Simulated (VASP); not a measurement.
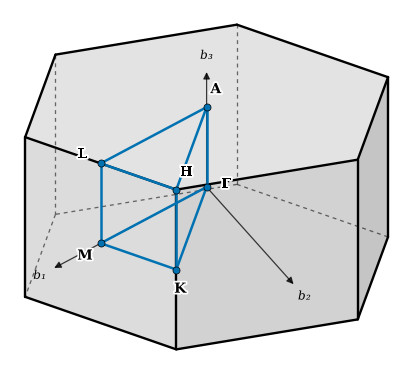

For GaP, a cell listed in the Materials Project, as set up for an electronic-structure calculation: the figure shows the first Brillouin zone with its special points and a band path. Geometry calculated from the standardised cell; symmetry tolerance 0.002 Å.

Labels and path follow the convention of Hinuma et al. (2017), as computed by seekpath; the arrows show the directions of the reciprocal primitive vectors b₁, b₂, b₃.

> Name the Bravais lattice of the crystal.

A primitive hexagonal lattice (hP; extended symbol hP2). The zone is a hexagonal prism in its combinatorial type: 8 faces (6 with 4 edges, 2 with 6 edges), 18 edges, 12 vertices.

> Write the standard path through the labelled points.

Γ–M–K–Γ–A–L–H–A | L–M | H–K

The PBEsol single point behind this (4 atoms in its input) needed 34 s of wall time on one MPI rank of Intel Xeon 6975P-C (Granite Rapids). The command was `mpirun -np 1 vasp_std > vasp.out`. The host was shared with other jobs.
